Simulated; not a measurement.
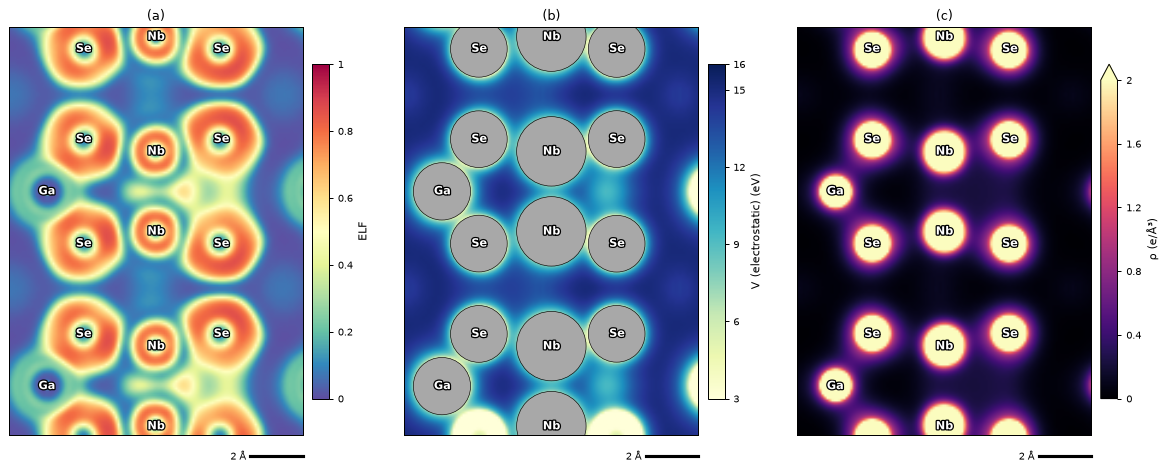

The picture shows: Nb$_{4}$GaSe$_{8}$. (a) electron localisation function; (b) electrostatic potential (local pseudopotential plus Hartree) felt by an electron; (c) valence pseudo-density on the (101) plane of the conventional cell. Grey discs cover the atomic cores in the potential map.

Space group F-43m; computed without spin polarisation.

Theory: DFT r2SCAN, scalar-relativistic, plane waves, PAW.

In a PAW calculation such maps are meaningful between the atoms, not at the nuclei.

Question: What does the map show?

Answer: The section cuts through Nb, Ga and Se sites.
Ga–Se (2.43 Å): ρ at the midpoint is about 0.52 e/Å³; the ELF is about 0.70 at the midpoint.
Nb–Se (2.53 Å): the density is about 0.5 e/Å³ at the midpoint; the ELF is about 0.40 at the midpoint.
Nb–Se (2.80 Å): the density is about 0.32 e/Å³ at the midpoint; the ELF is about 0.50 at the midpoint.
Between the atoms the lowest density in this plane is 0.01 e/Å³.
The features right at Nb lie inside the PAW spheres, where the map follows smoothed inner orbitals and isn't to be read closely.
Outside the cores the potential energy rises away from the atoms and is highest about 2.2 Å from the nearest atoms; its zero is arbitrary.

Question: Metal or insulator at this level of theory?

Answer: It has no gap at the Fermi level in this calculation; for some compounds with open d or f shells that is a failure of the functional, or of the magnetic order tried, and not a property.

The r2SCAN cell relaxation behind this (13 atoms in its input) needed 2.2 min of wall time on 8 threads of Arm Neoverse V1, with a peak memory of 2.7 GiB. Launch command: `dft run input.yaml --threads 8 --pin off --max-ram 22528MiB --backend cpu --events-out ev --progress --plain --runs-dir out`. The host was shared, and the program was a development build.
